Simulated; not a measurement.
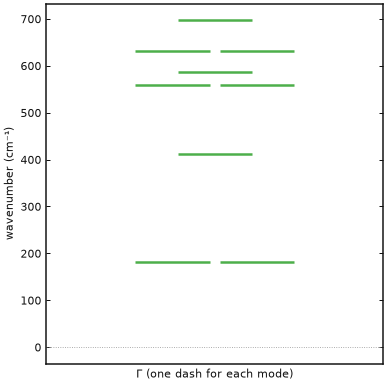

The plot gives the computed zone-centre optical phonon frequencies (the three acoustic modes are left out) for AlGaN₂, space group P3m1 (No. 156).

The given structure:
```yaml
crystal:
  lattice:
    - [3.15588, 0.00000, 0.00000]
    - [-1.57794, 2.73307, 0.00000]
    - [0.00000, 0.00000, 5.11475]
  atoms:
    - { symbol: Al, position: [0.00000, 0.00000, 0.99940] }
    - { symbol: Ga, position: [0.66667, 0.33333, 0.49720] }
    - { symbol: N, position: [0.66667, 0.33333, 0.11164] }
    - { symbol: N, position: [0.00000, 0.00000, 0.62816] }
```

Method: harmonic phonon frequencies at the zone centre with atoms at rest in the given cell, without the long-range term of polar modes, the three translations left out, imaginary frequencies are negative; plane waves with PAW datasets, Γ-centred k mesh. Level: PBE, no spin polarisation.

```tsv
setting	value
wave cutoff	420 eV
k mesh	12×12×6
occupations	fixed
pressure	3 GPa
phonon method	linear response
```

Are there unstable modes?

No frequency is imaginary, so the structure is stable to these displacements (zone-boundary modes weren't tested here).

What is the highest frequency?

The highest mode lies at 697.7 cm⁻¹ (without the field of polar modes).

The computed values:

```
frequency (cm⁻¹)
           181.4
           181.4
           412.4
           559.3
           559.3
           587.3
           632.0
           632.0
           697.7
```

The PBE phonon run behind this took 5.5 min (wall time) on one thread of Intel Xeon Platinum 8259CL (Skylake/Cascade Lake), with a peak memory of 1.5 GiB. Launch command: `dft run input.yaml --threads 1 --pin off --max-ram 3072MiB --backend cpu --events-out ev --progress --plain --runs-dir out`. The host was shared, so the time is rough. The program was a development build.
